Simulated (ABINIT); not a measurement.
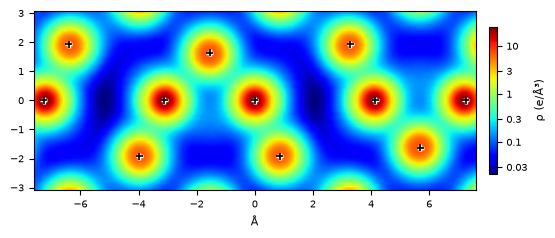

The valence pseudo-density on a plane through atoms (crosses mark nuclei in the plane).

These are results of Kohn-Sham DFT of a periodic cell, PBE, JTH PAW PBE v2.0 in ABINIT, not measurements.

Candidates:
A. In2O3, a = 5.49 Å, b = 5.49 Å, c = 14.51 Å, α = 90.00°, β = 90.00°, γ = 120.00°. Space group R-3c; computed pressure about 8 GPa in this cell.
B. TiAl, a = 2.87 Å, b = 2.87 Å, c = 4.68 Å, α = 90.00°, β = 90.00°, γ = 120.00°. Space group P1; a cell that goes back to a database of computed crystals (as listed there, or changed since), not necessarily the ambient phase.
C. TiSi2, a = 2.95 Å, b = 3.42 Å, c = 4.78 Å, α = 110.99°, β = 107.95°, γ = 90.00°. Space group P1; a cell that goes back to a database of computed crystals (as listed there, or changed since), not necessarily the ambient phase; not relaxed (largest force 0.5 eV/Å).

Q: Which system is this?

A: Candidate A: In2O3 on the (11̄0) plane of the conventional cell, which holds In and O. In–O (2.12 Å): ρ at the midpoint is about 0.57 e/Å³. In–O (2.26 Å): ρ is about 0.42 e/Å³ halfway.

Time and hardware: 3 timed runs behind this (PBE single point; inputs of 2 to 10 atoms) took 69 s to 16 min of wall time each, on one thread of various Arm Neoverse and Intel Xeon processors. Launch command: `abinit run.abi > log 2>&1`. The hosts were shared with other jobs, which can slow a run.
